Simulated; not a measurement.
**Field-gradient calculation of LaZr7O16 (charge −1) (part 2 of 3)**

LaZr7O16 (defect cell, 24 atoms in the cell, total charge −1); DFT, PBE, plane-wave PAW, default files, scalar-relativistic, no spin polarisation; cutoff 420 eV, 3×3×3 k-mesh, Fermi–Dirac smearing of 0.01 eV. The structure derives from a Materials Project entry. It belongs to a series of runs on one base structure; here: La on a Zr site, charge -1, host positions.

Geometry of the input (Å; fractional positions):
```
0.0000  5.0901  5.0901
5.0901  0.0000  5.0901
5.0901  5.0901  0.0000
La 0.0000  0.0000  0.0000
Zr 0.0000  -0.0000  0.5000
Zr 0.0000  0.5000  -0.0000
Zr 0.0000  0.5000  0.5000
Zr 0.5000  0.0000  -0.0000
Zr 0.5000  0.0000  0.5000
Zr 0.5000  0.5000  -0.0000
Zr 0.5000  0.5000  0.5000
O  0.1250  0.1250  0.1250
O  0.1250  0.1250  0.6250
O  0.1250  0.6250  0.1250
O  0.1250  0.6250  0.6250
O  0.6250  0.1250  0.1250
O  0.6250  0.1250  0.6250
O  0.6250  0.6250  0.1250
O  0.6250  0.6250  0.6250
O  0.3750  0.3750  0.3750
O  0.3750  0.3750  0.8750
O  0.3750  0.8750  0.3750
O  0.3750  0.8750  0.8750
O  0.8750  0.3750  0.3750
O  0.8750  0.3750  0.8750
O  0.8750  0.8750  0.3750
O  0.8750  0.8750  0.8750
```

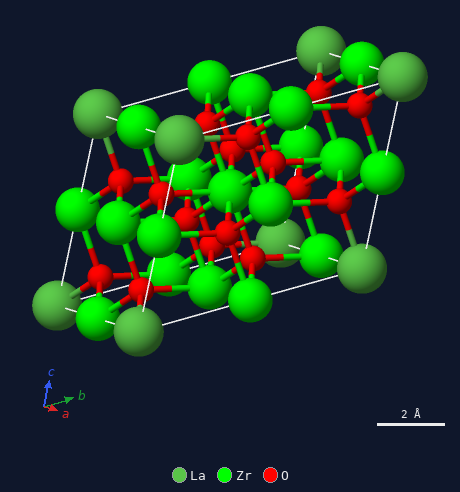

The input geometry (ball-and-stick view of the cell of the calculation, seen slightly off an axis).

### Log, continued
```
--- PAW observables at the nuclei: V_zz in 10²¹ V/m², potentials from the cell's mean, atoms counted from 1 ---
  atom   1  La V_zz =    +0.000000   η = 0.0000   by run symmetry: forbidden   C_q = +0.0000 MHz
            electrostatic potential = -9883.361832 V   contact ρ = 2247094.312266 e/Å³
  atom   2  Zr V_zz =    +1.315374   η = 0.5076   by run symmetry: allowed   C_q = -5.5978 MHz
            electrostatic potential = -5926.994281 V   contact ρ = 490525.828336 e/Å³
  atom   3  Zr V_zz =    +1.315374   η = 0.5076   by run symmetry: allowed   C_q = -5.5978 MHz
            electrostatic potential = -5926.994281 V   contact ρ = 490525.828336 e/Å³
  atom   4  Zr V_zz =    +1.315374   η = 0.5076   by run symmetry: allowed   C_q = -5.5978 MHz
            electrostatic potential = -5926.994281 V   contact ρ = 490525.828336 e/Å³
  atom   5  Zr V_zz =    +1.315374   η = 0.5076   by run symmetry: allowed   C_q = -5.5978 MHz
            electrostatic potential = -5926.994281 V   contact ρ = 490525.828336 e/Å³
  atom   6  Zr V_zz =    +1.315374   η = 0.5076   by run symmetry: allowed   C_q = -5.5978 MHz
            electrostatic potential = -5926.994281 V   contact ρ = 490525.828336 e/Å³
  atom   7  Zr V_zz =    +1.315374   η = 0.5076   by run symmetry: allowed   C_q = -5.5978 MHz
            electrostatic potential = -5926.994281 V   contact ρ = 490525.828336 e/Å³
  atom   8  Zr V_zz =    -0.000000   η = 0.0000   by run symmetry: forbidden   C_q = +0.0000 MHz
            electrostatic potential = -5926.874318 V   contact ρ = 490526.981364 e/Å³
  atom   9  O  V_zz =    -2.362435   η = 0.0000   by run symmetry: allowed   C_q = +1.4612 MHz
            electrostatic potential = -630.024959 V   contact ρ = 2157.230206 e/Å³
  atom  10  O  V_zz =    -2.362435   η = 0.0000   by run symmetry: allowed   C_q = +1.4612 MHz
            electrostatic potential = -630.024959 V   contact ρ = 2157.230206 e/Å³
  atom  11  O  V_zz =    -2.362435   η = 0.0000   by run symmetry: allowed   C_q = +1.4612 MHz
            electrostatic potential = -630.024959 V   contact ρ = 2157.230206 e/Å³
  atom  12  O  V_zz =    -0.476466   η = 0.0000   by run symmetry: allowed   C_q = +0.2947 MHz
            electrostatic potential = -629.577548 V   contact ρ = 2156.604019 e/Å³
  atom  13  O  V_zz =    -2.362435   η = 0.0000   by run symmetry: allowed   C_q = +1.4612 MHz
            electrostatic potential = -630.024959 V   contact ρ = 2157.230206 e/Å³
  atom  14  O  V_zz =    -0.476466   η = 0.0000   by run symmetry: allowed   C_q = +0.2947 MHz
            electrostatic potential = -629.577548 V   contact ρ = 2156.604019 e/Å³
  atom  15  O  V_zz =    -0.476466   η = 0.0000   by run symmetry: allowed   C_q = +0.2947 MHz
            electrostatic potential = -629.577548 V   contact ρ = 2156.604019 e/Å³
  atom  16  O  V_zz =    -0.476466   η = 0.0000   by run symmetry: allowed   C_q = +0.2947 MHz
            electrostatic potential = -629.577548 V   contact ρ = 2156.604019 e/Å³
  atom  17  O  V_zz =    -0.476466   η = 0.0000   by run symmetry: allowed   C_q = +0.2947 MHz
            electrostatic potential = -629.577548 V   contact ρ = 2156.604019 e/Å³
  atom  18  O  V_zz =    -0.476466   η = 0.0000   by run symmetry: allowed   C_q = +0.2947 MHz
            electrostatic potential = -629.577548 V   contact ρ = 2156.604019 e/Å³
  atom  19  O  V_zz =    -0.476466   η = 0.0000   by run symmetry: allowed   C_q = +0.2947 MHz
            electrostatic potential = -629.577548 V   contact ρ = 2156.604019 e/Å³
  atom  20  O  V_zz =    -2.362435   η = 0.0000   by run symmetry: allowed   C_q = +1.4612 MHz
            electrostatic potential = -630.024959 V   contact ρ = 2157.230206 e/Å³
  atom  21  O  V_zz =    -0.476466   η = 0.0000   by run symmetry: allowed   C_q = +0.2947 MHz
            electrostatic potential = -629.577548 V   contact ρ = 2156.604019 e/Å³
  atom  22  O  V_zz =    -2.362435   η = 0.0000   by run symmetry: allowed   C_q = +1.4612 MHz
            electrostatic potential = -630.024959 V   contact ρ = 2157.230206 e/Å³
  atom  23  O  V_zz =    -2.362435   η = 0.0000   by run symmetry: allowed   C_q = +1.4612 MHz
            electrostatic potential = -630.024959 V   contact ρ = 2157.230206 e/Å³
  atom  24  O  V_zz =    -2.362435   η = 0.0000   by run symmetry: allowed   C_q = +1.4612 MHz
            electrostatic potential = -630.024959 V   contact ρ = 2157.230206 e/Å³
--- Band table (eV) ---
  k-point 0: bands = ["-35.8193", "-35.7046", "-35.6764", "-35.6764", "-35.6764", "-35.6608", "-35.6608", "-15.4174", "-14.3318", "-14.3318", "-14.3318", "-14.2114", "-14.0943", "-14.0943", "-14.0943", "-13.7519", "-13.7519", "-13.7519", "-13.7416", "-13.7416", "-13.7416", "-13.6304", "-13.6304", "-13.6304", "-13.5927", "-13.5927", "-13.5812", "-13.5812", "-13.5812", "-5.7119", "-4.9186", "-4.9186", "-4.9186", "-4.8082", "-4.8082", "-4.8082", "-4.4719", "-4.4719", "-4.4719", "-4.3575", "-3.7904", "-3.7904", "-3.7904", "-3.6718", "-3.2736", "1.5627", "1.5627", "1.5627", "6.3889", "6.3889", "6.8126", "7.1303", "7.1303", "7.1303", "8.1041", "8.1041", "8.1041", "8.1511", "8.1511", "8.2734", "8.2734", "8.2734", "9.1439", "9.1439", "9.1439", "9.4317", "9.4317", "9.4317", "9.7270", "9.8544", "9.8544", "9.8544", "10.1259", "10.1259", "10.1259", "10.6495", "10.6495", "10.6495", "10.6924", "10.6924", "10.7173", "10.8357", "10.8357", "10.8357", "10.9977", "10.9977", "10.9977", "11.5854", "11.5854", "11.5854", "12.1963", "12.3580", "12.3580", "12.4406", "12.4406", "12.4406", "15.7178", "15.7178", "16.0771", "16.0771", "16.2844", "16.2844", "16.2844", "16.4253", "16.4253", "16.4253", "16.4286", "16.7734", "16.7734", "17.0225", "18.1958", "18.1958", "18.1958", "18.3920", "18.8143", "18.8143", "18.8143", "19.0405", "19.6247", "19.6247"]
  k-point 1: bands = ["-35.8180", "-35.6983", "-35.6841", "-35.6725", "-35.6725", "-35.6647", "-35.6647", "-15.4542", "-14.2569", "-14.2569", "-14.2143", "-14.1350", "-14.0157", "-14.0135", "-14.0135", "-13.8553", "-13.8056", "-13.8056", "-13.7438", "-13.7438", "-13.7289", "-13.7282", "-13.7282", "-13.7181", "-13.6544", "-13.6068", "-13.6068", "-13.5928", "-13.5928", "-5.6591", "-5.1461", "-5.0317", "-5.0317", "-4.7759", "-4.6155", "-4.6155", "-4.3081", "-4.3081", "-4.2680", "-3.9717", "-3.9717", "-3.9412", "-3.8511", "-3.8296", "-3.5163", "1.3719", "1.4594", "1.4594", "6.9325", "6.9325", "7.3831", "7.3834", "7.3834", "7.7664", "7.8763", "7.8763", "7.9457", "7.9457", "8.2394", "8.3442", "8.4990", "8.4990", "8.7667", "8.7667", "8.8620", "8.8943", "8.9632", "8.9632", "9.3202", "9.4489", "9.4489", "9.7834", "10.4636", "10.5518", "10.5675", "10.5675", "10.6944", "10.7699", "10.7699", "10.7889", "10.8477", "10.8477", "11.0505", "11.0505", "11.1877", "11.1877", "11.2379", "11.2634", "11.2634", "11.3929", "11.6665", "11.7454", "11.7454", "12.1648", "12.3037", "12.3037", "16.1392", "16.1392", "16.3159", "16.3159", "16.4332", "16.4332", "16.4944", "16.5718", "16.5775", "16.5775", "16.6615", "16.7678", "16.7678", "16.8809", "18.4659", "18.4682", "18.4682", "18.5499", "18.8360", "19.0139", "19.0139", "19.3189", "19.3189", "19.5306"]
  k-point 2: bands = ["-35.8175", "-35.6968", "-35.6764", "-35.6764", "-35.6764", "-35.6705", "-35.6608", "-15.4658", "-14.2089", "-14.2089", "-14.1810", "-14.0909", "-14.0125", "-14.0125", "-13.9727", "-13.8554", "-13.8554", "-13.8548", "-13.7505", "-13.7505", "-13.7445", "-13.7310", "-13.7166", "-13.7125", "-13.7125", "-13.6308", "-13.6157", "-13.6157", "-13.5930", "-5.5578", "-5.2606", "-5.2606", "-4.9752", "-4.6571", "-4.5350", "-4.5350", "-4.2175", "-4.1910", "-4.0893", "-4.0893", "-3.9751", "-3.9751", "-3.9355", "-3.9240", "-3.6151", "1.3685", "1.3685", "1.4229", "6.9708", "7.2221", "7.4550", "7.4550", "7.6267", "7.7759", "7.7956", "7.9276", "7.9276", "8.2499", "8.3195", "8.4866", "8.4921", "8.5457", "8.5457", "8.6629", "8.6629", "8.7713", "9.2735", "9.2735", "9.3055", "9.6919", "9.6919", "9.8317", "10.0144", "10.0690", "10.1432", "10.1619", "10.1619", "10.3947", "10.4297", "10.4297", "10.6220", "10.7241", "10.9097", "10.9097", "10.9335", "11.1075", "11.5305", "11.5995", "11.5995", "11.6996", "11.6996", "12.1141", "12.2045", "12.3277", "12.3277", "12.4705", "16.0329", "16.1488", "16.1488", "16.2022", "16.3564", "16.3768", "16.5187", "16.6290", "16.7303", "16.8131", "16.8449", "16.8996", "16.8996", "16.9526", "18.3763", "18.3955", "18.3955", "18.8145", "18.8691", "18.8691", "19.2446", "19.2446", "19.3176", "19.5601"]
  k-point 3: bands = ["-35.8171", "-35.6893", "-35.6883", "-35.6760", "-35.6726", "-35.6671", "-35.6647", "-15.4771", "-14.1763", "-14.1205", "-14.1073", "-14.0441", "-14.0342", "-13.9683", "-13.9349", "-13.9224", "-13.9057", "-13.8885", "-13.8189", "-13.7832", "-13.7732", "-13.7263", "-13.7164", "-13.7026", "-13.6900", "-13.6627", "-13.6412", "-13.6245", "-13.5947", "-5.5238", "-5.4635", "-5.1903", "-4.8045", "-4.6156", "-4.4862", "-4.3515", "-4.3471", "-4.2348", "-4.1012", "-4.0852", "-4.0486", "-3.9815", "-3.9301", "-3.7969", "-3.7818", "1.3024", "1.3621", "1.3638", "7.4368", "7.5657", "7.6485", "7.6858", "7.7797", "7.7989", "7.8870", "7.9732", "8.0245", "8.0747", "8.0843", "8.1101", "8.2259", "8.4794", "8.5082", "8.7401", "8.8404", "8.8650", "8.9659", "9.3035", "9.3146", "9.4008", "9.5126", "9.5816", "9.6527", "9.7541", "9.7602", "10.2600", "10.3066", "10.3219", "10.5389", "10.8124", "10.8348", "10.8400", "11.0648", "11.2220", "11.3570", "11.3936", "11.4270", "11.4704", "11.5289", "11.5627", "11.6530", "11.7248", "11.8023", "12.1431", "12.2928", "12.4917", "16.1710", "16.3243", "16.3508", "16.3581", "16.3952", "16.5167", "16.5249", "16.5673", "16.7178", "16.7515", "16.8029", "16.8360", "16.9196", "17.0184", "18.4778", "18.5814", "18.6797", "18.9551", "18.9615", "19.1158", "19.1221", "19.2685", "19.2845", "19.4112"]
--- Löwdin populations: 24 sites ---
  site symbol       q [e]
     0     La     10.6928
     1     Zr     10.5713
     2     Zr     10.5713
     3     Zr     10.5713
     4     Zr     10.5713
     5     Zr     10.5713
     6     Zr     10.5713
     7     Zr     10.5701
     8      O      6.6135
     9      O      6.6135
    10      O      6.6135
    11      O      6.7023
    12      O      6.6135
    13      O      6.7023
    14      O      6.7023
    15      O      6.7023
    16      O      6.7023
    17      O      6.7023
    18      O      6.7023
    19      O      6.6135
    20      O      6.7023
    21      O      6.6135
    22      O      6.6135
    23      O      6.6135
  spilling = 0.004077 (of n_electrons = 192.000000)
```

### File populations.tsv
```
# site	symbol	l	j	q
# orbitals = lowdin
# n_electrons = 192.000000
# spilling = 0.004077
# projection_atom_La: [Kr 4d10] 4f0 5s2 5p6 5d1 6s2
0	La	0_5S	-	1.910873
0	La	0_6S	-	0.372462
0	La	1_5P	-	5.886671
0	La	2_5D	-	1.976280
0	La	3_4F	-	0.546529
1	Zr	0_4S	-	1.946787
1	Zr	0_5S	-	0.418227
1	Zr	1_4P	-	5.982671
1	Zr	2_4D	-	2.223623
2	Zr	0_4S	-	1.946787
2	Zr	0_5S	-	0.418227
2	Zr	1_4P	-	5.982671
2	Zr	2_4D	-	2.223623
3	Zr	0_4S	-	1.946787
3	Zr	0_5S	-	0.418227
3	Zr	1_4P	-	5.982671
3	Zr	2_4D	-	2.223623
4	Zr	0_4S	-	1.946787
4	Zr	0_5S	-	0.418227
4	Zr	1_4P	-	5.982671
4	Zr	2_4D	-	2.223623
5	Zr	0_4S	-	1.946787
5	Zr	0_5S	-	0.418227
5	Zr	1_4P	-	5.982671
5	Zr	2_4D	-	2.223623
6	Zr	0_4S	-	1.946787
6	Zr	0_5S	-	0.418227
6	Zr	1_4P	-	5.982671
6	Zr	2_4D	-	2.223623
7	Zr	0_4S	-	1.952271
7	Zr	0_5S	-	0.426006
7	Zr	1_4P	-	5.984468
7	Zr	2_4D	-	2.207332
8	O	0_2S	-	1.693561
8	O	1_2P	-	4.919980
9	O	0_2S	-	1.693561
9	O	1_2P	-	4.919980
10	O	0_2S	-	1.693561
10	O	1_2P	-	4.919980
11	O	0_2S	-	1.720572
11	O	1_2P	-	4.981705
12	O	0_2S	-	1.693561
12	O	1_2P	-	4.919980
13	O	0_2S	-	1.720572
13	O	1_2P	-	4.981705
14	O	0_2S	-	1.720572
14	O	1_2P	-	4.981705
15	O	0_2S	-	1.720572
15	O	1_2P	-	4.981705
16	O	0_2S	-	1.720572
16	O	1_2P	-	4.981705
17	O	0_2S	-	1.720572
17	O	1_2P	-	4.981705
18	O	0_2S	-	1.720572
18	O	1_2P	-	4.981705
19	O	0_2S	-	1.693561
19	O	1_2P	-	4.919980
20	O	0_2S	-	1.720572
20	O	1_2P	-	4.981705
21	O	0_2S	-	1.693561
21	O	1_2P	-	4.919980
22	O	0_2S	-	1.693561
22	O	1_2P	-	4.919980
23	O	0_2S	-	1.693561
23	O	1_2P	-	4.919980
```

### File rho_z.tsv
```
# z_ang	rho[e/angstrom^3]
# format = dft-planar-average/11
# lattice	0.000000000	5.090145412	5.090145412
# lattice	5.090145412	0.000000000	5.090145412
# lattice	5.090145412	5.090145412	0.000000000
# sites	24
# site	57	0.000000000	0.000000000	0.000000000
# site	40	2.545072706	2.545072706	0.000000000
# site	40	2.545072706	0.000000000	2.545072706
# site	40	5.090145412	2.545072706	2.545072706
# site	40	0.000000000	2.545072706	2.545072706
# site	40	2.545072706	5.090145412	2.545072706
# site	40	2.545072706	2.545072706	5.090145412
# site	40	5.090145412	5.090145412	5.090145412
# site	8	1.272536353	1.272536353	1.272536353
# site	8	3.817609059	3.817609059	1.272536353
# site	8	3.817609059	1.272536353	3.817609059
# site	8	6.362681764	3.817609059	3.817609059
# site	8	1.272536353	3.817609059	3.817609059
# site	8	3.817609059	6.362681764	3.817609059
# site	8	3.817609059	3.817609059	6.362681764
# site	8	6.362681764	6.362681764	6.362681764
# site	8	3.817609059	3.817609059	3.817609059
# site	8	6.362681765	6.362681765	3.817609059
# site	8	6.362681765	3.817609059	6.362681765
# site	8	8.907754470	6.362681765	6.362681765
# site	8	3.817609059	6.362681765	6.362681765
# site	8	6.362681765	8.907754470	6.362681765
# site	8	6.362681765	6.362681765	8.907754470
# site	8	8.907754470	8.907754470	8.907754470
0.000000	8.888400e-1
0.143971	9.001123e-1
0.287942	9.294600e-1
0.431913	9.617380e-1
0.575884	9.747243e-1
0.719855	9.515458e-1
0.863826	8.879678e-1
1.007797	7.893285e-1
1.151768	6.657639e-1
1.295739	5.322483e-1
1.439711	4.106916e-1
1.583682	3.235767e-1
1.727653	2.808488e-1
1.871624	2.804446e-1
2.015595	3.221193e-1
2.159566	4.073637e-1
2.303537	5.254786e-1
2.447508	6.537821e-1
2.591479	7.724897e-1
2.735450	8.713299e-1
2.879421	9.439927e-1
3.023392	9.840109e-1
3.167363	9.898488e-1
3.311334	9.723317e-1
3.455305	9.511319e-1
3.599276	9.422500e-1
3.743247	9.511319e-1
3.887218	9.723317e-1
4.031189	9.898488e-1
4.175161	9.840109e-1
4.319132	9.439927e-1
4.463103	8.713299e-1
4.607074	7.724897e-1
4.751045	6.537821e-1
4.895016	5.254786e-1
5.038987	4.073637e-1
5.182958	3.221193e-1
5.326929	2.804446e-1
5.470900	2.808488e-1
5.614871	3.235767e-1
5.758842	4.106916e-1
5.902813	5.322483e-1
6.046784	6.657639e-1
6.190755	7.893285e-1
6.334726	8.879678e-1
6.478697	9.515458e-1
6.622668	9.747243e-1
6.766640	9.617380e-1
6.910611	9.294600e-1
7.054582	9.001123e-1
```

### File v_z.tsv
```
# z_ang	v_es[eV]	v_tot[eV]
# format = dft-planar-average/11
# xc	pbe
# density_cutoff_ev	1680
# datasets	La=:simpson_from_first_knot:soft	Zr=:simpson_from_first_knot:soft	O=:simpson_from_first_knot:soft
# lattice	0.000000000	5.090145412	5.090145412
# lattice	5.090145412	0.000000000	5.090145412
# lattice	5.090145412	5.090145412	0.000000000
# sites	24
# site	57	0.000000000	0.000000000	0.000000000
# site	40	2.545072706	2.545072706	0.000000000
# site	40	2.545072706	0.000000000	2.545072706
# site	40	5.090145412	2.545072706	2.545072706
# site	40	0.000000000	2.545072706	2.545072706
# site	40	2.545072706	5.090145412	2.545072706
# site	40	2.545072706	2.545072706	5.090145412
# site	40	5.090145412	5.090145412	5.090145412
# site	8	1.272536353	1.272536353	1.272536353
# site	8	3.817609059	3.817609059	1.272536353
# site	8	3.817609059	1.272536353	3.817609059
# site	8	6.362681764	3.817609059	3.817609059
# site	8	1.272536353	3.817609059	3.817609059
# site	8	3.817609059	6.362681764	3.817609059
# site	8	3.817609059	3.817609059	6.362681764
# site	8	6.362681764	6.362681764	6.362681764
# site	8	3.817609059	3.817609059	3.817609059
# site	8	6.362681765	6.362681765	3.817609059
# site	8	6.362681765	3.817609059	6.362681765
# site	8	8.907754470	6.362681765	6.362681765
# site	8	3.817609059	6.362681765	6.362681765
# site	8	6.362681765	8.907754470	6.362681765
# site	8	6.362681765	6.362681765	8.907754470
# site	8	8.907754470	8.907754470	8.907754470
0.000000	1.221750e-1	-1.371608e1
0.143971	-1.219524e-1	-1.397634e1
0.287942	-3.738911e-1	-1.420464e1
0.431913	-1.562122e-1	-1.384827e1
0.575884	6.260169e-1	-1.276727e1
0.719855	1.946557e0	-1.095553e1
0.863826	3.738712e0	-8.550767e0
1.007797	5.803335e0	-5.772097e0
1.151768	7.946506e0	-2.883257e0
1.295739	1.001698e1	-2.509682e-1
1.439711	1.192853e1	2.093602e0
1.583682	1.359214e1	4.166694e0
1.727653	1.474113e1	5.531338e0
1.871624	1.473908e1	5.522437e0
2.015595	1.358679e1	4.163125e0
2.159566	1.192406e1	2.104529e0
2.303537	1.002172e1	-1.778697e-1
2.447508	7.979436e0	-2.675124e0
2.591479	5.877094e0	-5.478323e0
2.735450	3.811219e0	-8.259129e0
2.879421	1.937015e0	-1.076146e1
3.023392	4.442069e-1	-1.280246e1
3.167363	-5.790978e-1	-1.417878e1
3.311334	-1.056439e0	-1.484718e1
3.455305	-1.012523e0	-1.486417e1
3.599276	-8.492445e-1	-1.468880e1
3.743247	-1.012523e0	-1.486417e1
3.887218	-1.056439e0	-1.484718e1
4.031189	-5.790978e-1	-1.417878e1
4.175161	4.442069e-1	-1.280246e1
4.319132	1.937015e0	-1.076146e1
4.463103	3.811219e0	-8.259129e0
4.607074	5.877094e0	-5.478323e0
4.751045	7.979436e0	-2.675124e0
4.895016	1.002172e1	-1.778697e-1
5.038987	1.192406e1	2.104529e0
5.182958	1.358679e1	4.163125e0
5.326929	1.473908e1	5.522437e0
5.470900	1.474113e1	5.531338e0
5.614871	1.359214e1	4.166694e0
5.758842	1.192853e1	2.093602e0
5.902813	1.001698e1	-2.509682e-1
6.046784	7.946506e0	-2.883257e0
6.190755	5.803335e0	-5.772097e0
6.334726	3.738712e0	-8.550767e0
6.478697	1.946557e0	-1.095553e1
6.622668	6.260169e-1	-1.276727e1
6.766640	-1.562122e-1	-1.384827e1
6.910611	-3.738911e-1	-1.420464e1
7.054582	-1.219524e-1	-1.397634e1
```

The run behind this (24 atoms in its input) took 21 s on one thread of Arm Neoverse V2. The command was `dft run input.yaml --threads 1 --pin off --max-ram 2560MiB --backend cpu --events-out ev --progress --plain --runs-dir out`. The machine was shared with other jobs. The program was a development build.
